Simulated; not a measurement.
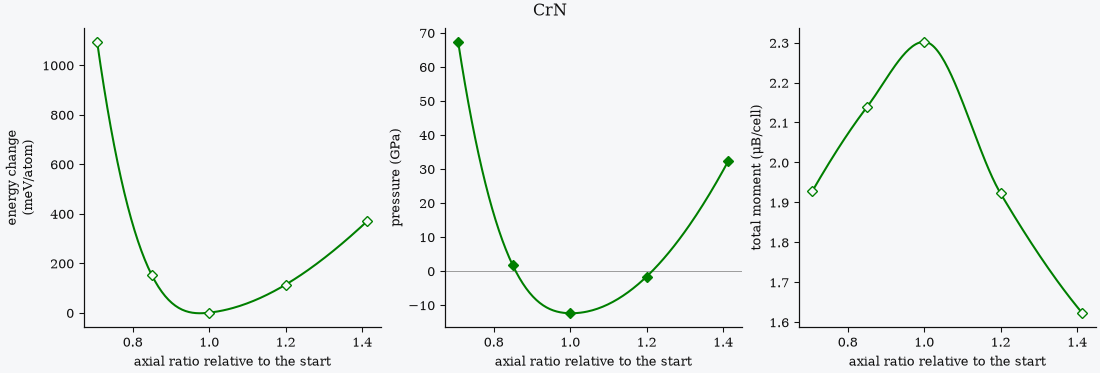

The figure shows the energy change, pressure and total moment against relative axial ratio for CrN, space group Fm-3m (No. 225).

The given structure:
```yaml
crystal:
  lattice:
    - [0.00000, 2.07200, 2.07200]
    - [2.07200, 0.00000, 2.07200]
    - [2.07200, 2.07200, 0.00000]
  atoms:
    - { symbol: Cr, position: [0.00000, 0.00000, 0.00000] }
    - { symbol: N, position: [0.50000, 0.50000, 0.50000] }
```

Computed with an electronic-structure code: deformation of a crystal at fixed volume, lengths along the axis scaled against those across it, fractional coordinates fixed, by plane-wave density functional theory with PAW datasets, free energies less that of the undisturbed cell, pressure positive in compression; scalar-relativistic. Level: PBEsol, collinear spin.

```csv
setting,value
wave cutoff,420 eV
k mesh,22×22×22
occupations,Gaussian
smearing width,0.15 eV
k shift,"(0, 0, 0) (mesh steps)"
start,as given
path,tetragonal
axis direction,"(0, 0, 1) (Cartesian unit vector)"
```

**Where does the curve of the energy change have its lowest point?**

The lowest computed point is at relative axial ratio 1.000 (0 meV/atom).

**Read off the course of the pressure.**

It goes from 67.3 GPa at relative axial ratio 0.707 to 32.4 GPa at 1.414, not monotonically, with a low of −12.4 GPa at 1.000, and changes sign near 0.87 and 1.21.

Note: reference crystal is not relaxed; state may not be the lowest.

The computed values:

```
axial ratio relative to the start  energy change (meV/atom)  pressure (GPa)  total moment (μB/cell)
                            0.707                      1094            67.3                   1.927
                            0.850                       152             1.6                   2.138
                            1.000                         0           -12.4                   2.302
                            1.200                       113            -1.7                   1.922
                            1.414                       370            32.4                   1.622
```

Run times: 5 of the runs behind this (PBEsol single point; inputs of 2 atoms) took 9.1 to 26 s of wall time each (median 22 s), on one thread (processor not recorded). The program was a development build.
